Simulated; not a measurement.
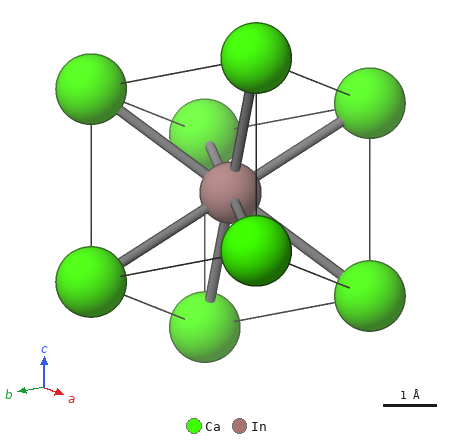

We look at a ball-and-stick model of the crystal from a general direction. One conventional unit cell is framed, with atoms on its boundary repeated.

CaIn, space group Pm-3m (No. 221), a = 3.78 Å, b = 3.78 Å, c = 3.78 Å, α = 90.00°, β = 90.00°, γ = 90.00°.

Setup: unnamed code, DFT PBE, scalar-relativistic, plane waves, PAW; E_cut = 420 eV, a 12×12×12 grid in reciprocal space, Gaussian smearing of 0.1 eV, no spin polarisation.

Is it conducting or gapped at this level?

Answer. No gap: in this calculation bands cross the Fermi level.

How far is the cell from zero pressure?

Answer. The computed pressure is 2.4 GPa (compressed: it would expand).

It derives from a structure listed in the Materials Project. The cell was then strained or its atoms displaced on purpose. An electronic-structure calculation with the program was run on it.

Run time: the PBE single point behind this (2 atoms in its input) needed 2.9 s of wall time on one thread (processor not recorded). The program was a development build.
